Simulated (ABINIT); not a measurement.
Run report: CaC$_{2}$, optical-spectrum calculation (part 2 of 2)

The same run, continued: CaC$_{2}$ (I4/mmm, 3 atoms in the cell); Kohn-Sham DFT of a periodic cell, LDA, PseudoDojo NC SR LDA v0.4 stringent, no spin polarisation (ABINIT 10.8.3); cutoff 1006.82 eV, 12×12×12 k-mesh, fixed occupations. The structure derives from a Materials Project entry.

**The program's output, continued**
```
 Mean square residual over all n,k,spin=   56.602E-18; max=  21.277E-15
 reduced coordinates (array xred) for    3 atoms
       0.000000000000      0.000000000000      0.000000000000
       0.402107280000      0.402107280000     -0.000000000000
       0.597892720000      0.597892720000     -0.000000000000
 rms dE/dt=  2.6173E-02; max dE/dt=  3.2055E-02; dE/dt below (all hartree)
    1       0.000000000000      0.000000000000     -0.000000000000
    2       0.032054956389      0.032054956389     -0.032054956389
    3      -0.032054956389     -0.032054956389      0.032054956389

 cartesian coordinates (angstrom) at end:
    1      0.00000000000000     0.00000000000000     0.00000000000000
    2      0.00000000000000    -0.00000000000000     2.57518448404971
    3     -0.00000000000000    -0.00000000000000     3.82903800117789

 cartesian forces (hartree/bohr) at end:
    1      0.00000000000000     0.00000000000000    -0.00000000000000
    2      0.00000000000000     0.00000000000000    -0.00529736511969
    3     -0.00000000000000    -0.00000000000000     0.00529736511969
 frms,max,avg= 2.4972019E-03 5.2973651E-03   0.000E+00  0.000E+00  0.000E+00 h/b

 cartesian forces (eV/Angstrom) at end:
    1      0.00000000000000     0.00000000000000    -0.00000000000000
    2      0.00000000000000     0.00000000000000    -0.27240146681602
    3     -0.00000000000000    -0.00000000000000     0.27240146681602
 frms,max,avg= 1.2841128E-01 2.7240147E-01   0.000E+00  0.000E+00  0.000E+00 e/A
 length scales=  7.958538122552  7.958538122552  7.958538122552 bohr
              =  4.211477003700  4.211477003700  4.211477003700 angstroms
 Fermi (or HOMO) energy (hartree) =   0.10771   Average Vxc (hartree)=  -0.36403
 Eigenvalues (hartree) for nkpt= 163  k points:
 kpt#   1, nband=  9, wtk=  0.00058, kpt=  0.0000  0.0000  0.0000 (reduced coord)
  -1.30998   -0.62081   -0.62081   -0.61660   -0.36059    0.00751    0.03152    0.07157
   0.07157
 prteigrs : prtvol=0 or 1, do not print more k-points.

--- !EnergyTerms
iteration_state     : {dtset: 1, }
comment             : Components of total free energy in Hartree
kinetic             :  2.12078480035429E+01
hartree             :  1.04846748807046E+01
xc                  : -1.14296602244353E+01
Ewald energy        : -3.46605594987118E+01
psp_core            :  1.18087034243859E+00
local_psp           : -4.02180723565438E+01
non_local_psp       :  2.70781055992934E+00
total_energy        : -5.07270882930755E+01
total_energy_eV     : -1.38035439267686E+03
band_energy         : -6.81125750267139E+00
...

 Cartesian components of stress tensor (hartree/bohr^3)
  sigma(1 1)=  1.45987646E-04  sigma(3 2)=  0.00000000E+00
  sigma(2 2)=  1.45987646E-04  sigma(3 1)=  0.00000000E+00
  sigma(3 3)=  1.63879052E-04  sigma(2 1)=  0.00000000E+00

-Cartesian components of stress tensor (GPa)         [Pressure= -4.4706E+00 GPa]
- sigma(1 1)=  4.29510483E+00  sigma(3 2)=  0.00000000E+00
- sigma(2 2)=  4.29510483E+00  sigma(3 1)=  0.00000000E+00
- sigma(3 3)=  4.82148817E+00  sigma(2 1)=  0.00000000E+00

================================================================================
== DATASET  2 ==================================================================

--- !DatasetInfo
iteration_state: {dtset: 2, }
dimensions: {natom: 3, nkpt: 163, mband: 19, nsppol: 1, nspinor: 1, nspden: 1, mpw: 3508, }
cutoff_energies: {ecut:  37.0, pawecutdg:  -1.0, }
electrons: {nelect:   1.80000000E+01, charge:   0.00000000E+00, occopt:   1.00000000E+00, tsmear:   1.00000000E-02, }
meta: {optdriver: 0, ionmov: 0, optcell: 0, iscf: -2, paral_kgb: 0, }
...

 mkfilename : getden/=0, take file _DEN from output of DATASET   1.

 Exchange-correlation functional for the present dataset will be:
  LDA: Perdew-Wang 92 LSD fit to Ceperley-Alder data - ixc=7
  J.P.Perdew and Y.Wang, PRB 45, 13244 (1992)

 Real(R)+Recip(G) space primitive vectors, cartesian coordinates (Bohr,Bohr^-1):
 R(1)= -3.6552946  3.6552946  6.0511133  G(1)=  0.0000000  0.1367879  0.0826294
 R(2)=  3.6552946 -3.6552946  6.0511133  G(2)=  0.1367879  0.0000000  0.0826294
 R(3)=  3.6552946  3.6552946 -6.0511133  G(3)=  0.1367879  0.1367879  0.0000000
 Unit cell volume ucvol=  3.2340002E+02 bohr^3
 Angles (23,13,12)=  1.25317110E+02  1.25317110E+02  8.10134475E+01 degrees

 getcut: wavevector=  0.0000  0.0000  0.0000  ngfft=  45  45  45
         ecut(hartree)=     37.000   => boxcut(ratio)=   2.01976
--------------------------------------------------------------------------------

================================================================================
 Non-SCF case, kpt    1 (  0.00000  0.00000  0.00000), residuals and eigenvalues=
  4.03E-13  1.54E-13  7.80E-13  4.49E-13  4.95E-13  1.82E-13  2.21E-13  4.55E-13
  4.97E-13  5.92E-13  8.14E-13  7.82E-13  4.98E-13  3.44E-13  7.60E-13  3.56E-12
  5.68E-13  8.35E-13  1.83E-11
 -1.3100E+00 -6.2081E-01 -6.2081E-01 -6.1660E-01 -3.6059E-01  7.5148E-03
  3.1525E-02  7.1573E-02  7.1573E-02  2.2245E-01  2.2245E-01  2.6251E-01
  2.9482E-01  3.2074E-01  4.4523E-01  4.4523E-01  4.6820E-01  5.0520E-01
  5.7452E-01
 prteigrs : prtvol=0 or 1, do not print more k-points.

--- !ResultsGS
iteration_state: {dtset: 2, }
comment   : Summary of ground state results
lattice_vectors:
- [ -3.6552946,   3.6552946,   6.0511133, ]
- [  3.6552946,  -3.6552946,   6.0511133, ]
- [  3.6552946,   3.6552946,  -6.0511133, ]
lattice_lengths: [   7.95854,    7.95854,    7.95854, ]
lattice_angles: [125.317, 125.317,  81.013, ] # degrees, (23, 13, 12)
lattice_volume:   3.2340002E+02
convergence: {deltae:  0.000E+00, res2:  0.000E+00, residm:  9.989E-13, diffor:  0.000E+00, }
etotal    :  -5.07270883E+01
entropy   :   0.00000000E+00
fermie    :   1.07708198E-01
cartesian_stress_tensor: null
pressure_GPa: null
xred      :
- [  0.0000E+00,   0.0000E+00,   0.0000E+00, Ca]
- [  4.0211E-01,   4.0211E-01,  -1.0078E-17,  C]
- [  5.9789E-01,   5.9789E-01,  -1.4985E-17,  C]
cartesian_forces: null
force_length_stats: {min: null, max: null, mean: null, }
...

 Integrated electronic density in atomic spheres:
 ------------------------------------------------
 Atom  Sphere_radius  Integrated_density
    1        2.00000          7.56546400
    2        2.00000          4.21487304
    3        2.00000          4.21487304
================================================================================

 ----iterations are completed or convergence reached----

 Mean square residual over all n,k,spin=   51.930E-14; max=  99.893E-14
 reduced coordinates (array xred) for    3 atoms
       0.000000000000      0.000000000000      0.000000000000
       0.402107280000      0.402107280000     -0.000000000000
       0.597892720000      0.597892720000     -0.000000000000

 cartesian coordinates (angstrom) at end:
    1      0.00000000000000     0.00000000000000     0.00000000000000
    2      0.00000000000000    -0.00000000000000     2.57518448404971
    3     -0.00000000000000    -0.00000000000000     3.82903800117789
 length scales=  7.958538122552  7.958538122552  7.958538122552 bohr
              =  4.211477003700  4.211477003700  4.211477003700 angstroms
 Eigenvalues (hartree) for nkpt= 163  k points:
 kpt#   1, nband= 19, wtk=  0.00058, kpt=  0.0000  0.0000  0.0000 (reduced coord)
  -1.30998   -0.62081   -0.62081   -0.61660   -0.36059    0.00751    0.03152    0.07157
   0.07157    0.22245    0.22245    0.26251    0.29482    0.32074    0.44523    0.44523
   0.46820    0.50520    0.57452
 prteigrs : prtvol=0 or 1, do not print more k-points.

================================================================================
== DATASET  3 ==================================================================

--- !DatasetInfo
iteration_state: {dtset: 3, }
dimensions: {natom: 3, nkpt: 163, mband: 15, nsppol: 1, nspinor: 1, nspden: 1, mpw: 3508, }
cutoff_energies: {ecut:  37.0, pawecutdg:  -1.0, }
electrons: {nelect:   1.80000000E+01, charge:   0.00000000E+00, occopt:   1.00000000E+00, tsmear:   1.00000000E-02, }
meta: {optdriver: 8, wfk_task: 7, }
...

 mkfilename : getwfk/=0, take file _WFK from output of DATASET   2.

 Exchange-correlation functional for the present dataset will be:
  LDA: Perdew-Wang 92 LSD fit to Ceperley-Alder data - ixc=7
  J.P.Perdew and Y.Wang, PRB 45, 13244 (1992)

--------------------------------------------------------------------------------

 Computation of velocity matrix elements (DDK)

 Parameters extracted from the Abinit header:
    ecut:     37.0
    nkpt:    1728
    mband:   19
    nsppol:  1
    nspinor: 1
    useylm:  0
    inclvkb: 2
    bmin: 1, bmax: 19
    Computing diagonal and off-diagonal matrix elements
    Between band index bmin: 1, bmax: 19

== END DATASET(S) ==============================================================
================================================================================

 -outvars: echo values of variables after computation  --------
            acell      7.9585381226E+00  7.9585381226E+00  7.9585381226E+00 Bohr
           etotal1    -5.0727088293E+01
           etotal3     0.0000000000E+00
            fcart1     1.4387171402E-31  1.4387171402E-31 -3.2673242192E-48
                       1.5067530614E-19  1.5067530614E-19 -5.2973651197E-03
                      -1.5067530614E-19 -1.5067530614E-19  5.2973651197E-03
            fcart3     0.0000000000E+00  0.0000000000E+00  0.0000000000E+00
                       0.0000000000E+00  0.0000000000E+00  0.0000000000E+00
                       0.0000000000E+00  0.0000000000E+00  0.0000000000E+00
            rprim     -4.5929221450E-01  4.5929221450E-01  7.6032974650E-01
                       4.5929221450E-01 -4.5929221450E-01  7.6032974650E-01
                       4.5929221450E-01  4.5929221450E-01 -7.6032974650E-01
           strten1     1.4598764603E-04  1.4598764603E-04  1.6387905193E-04
                       0.0000000000E+00  0.0000000000E+00  0.0000000000E+00
           strten3     0.0000000000E+00  0.0000000000E+00  0.0000000000E+00
                       0.0000000000E+00  0.0000000000E+00  0.0000000000E+00
           xangst      0.0000000000E+00  0.0000000000E+00  0.0000000000E+00
                       1.2457831873E-16 -1.6356556219E-16  2.5751844840E+00
                      -1.5052822830E-17 -4.2917251814E-17  3.8290380012E+00
             xred      0.0000000000E+00  0.0000000000E+00  0.0000000000E+00
                       4.0210728000E-01  4.0210728000E-01 -1.0077876154E-17
                       5.9789272000E-01  5.9789272000E-01 -1.4984779150E-17
 Calculation completed.
```

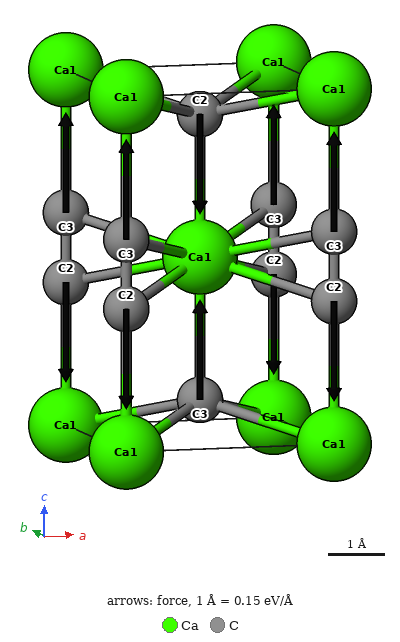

*Forces on the atoms as black arrows (ball-and-stick view of the cell 2 times as large as that of the calculation, set on its symmetry axes, seen slightly off an axis; atoms are numbered from 1 in the order of the input).*

The largest act on C2, C3 (0.27 eV/Å). The geometry is not a stationary point of this energy.

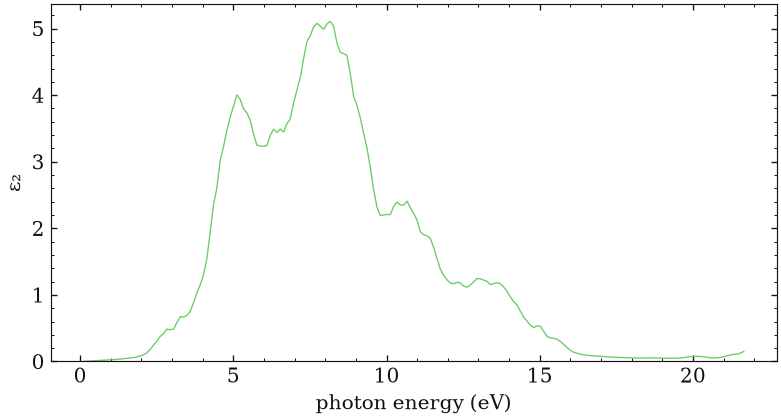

*Imaginary part of the dielectric function (first component that the program prints).*

The highest peak, 5.1, lies at 8.16 eV.

The run was set up as follows.

**The input**
```
# Datasets
ndtset 3

# Pseudopotentials
pp_dirpath "./"
pseudos "Ca.upf, C.upf"

# Structure
acell 4.2114770037 4.2114770037 4.2114770037 Angstrom
rprim
    -0.4592922145     0.4592922145     0.7603297465
     0.4592922145    -0.4592922145     0.7603297465
     0.4592922145     0.4592922145    -0.7603297465
ntypat 2
znucl 20 6
natom 3
typat 1 2 2
xred
            0.0            0.0            0.0
   0.4021072800   0.4021072800            0.0
   0.5978927200   0.5978927200            0.0

# Plane-wave basis
ecut 37.0

# k points
ngkpt 12 12 12
nshiftk 1
shiftk 0.0 0.0 0.0
istwfk *1

# Exchange and correlation
ixc 7

# Bands and occupations
occopt 1

# SCF cycle
nstep 80
diemac 6.0

# Output
iomode 3
prteig 0
prtebands 0

# Dataset 1: ground state
nband1 9
tolvrs1 1.0e-12
prtden1 1
prtwf1 0
kptopt1 1

# Dataset 2: empty bands at fixed density
iscf2 -2
getden2 1
nband2 19
nbdbuf2 4
tolwfr2 1.0e-12
nstep2 120
prtden2 0
kptopt2 1

# Dataset 3: wave functions and velocity matrix elements in the full zone
optdriver3 8
wfk_task3 "wfk_optics_fullbz"
getwfk3 2
nband3 15
kptopt3 1
prtevk3 1
inclvkb3 2
```

**File optic.abi**
```
&FILES
 ddkfile_1 = 'runo_DS3_1_EVK.nc',
 ddkfile_2 = 'runo_DS3_2_EVK.nc',
 ddkfile_3 = 'runo_DS3_3_EVK.nc',
 wfkfile = 'runo_DS3_WFK.nc'
/
&PARAMETERS
 broadening = 0.005512,
 domega = 0.002,
 maxomega = 0.8,
 scissor = 0.000000,
 tolerance = 0.002
/
&COMPUTATIONS
 num_lin_comp = 2,
 lin_comp = 11,33,
 num_nonlin_comp = 0
/
```

Run as:
```bash
abinit run.abi > log 2>&1
optic optic.abi > optic.log 2>&1
```

**Key numbers**

```tsv
quantity	value
outcome	converged
space group (tolerance 0.01 Å)	I4/mmm (139)
electrons treated	18
free energy	−1380.3544 eV
Fermi energy	2.931 eV
pressure	−4.47 GPa
largest force (length of the vector)	0.272 eV/Å
hardware	1 thread of Arm Neoverse V1, 112 GiB of memory available, shared host
wall time	10 min
peak memory	1.9 GiB
```
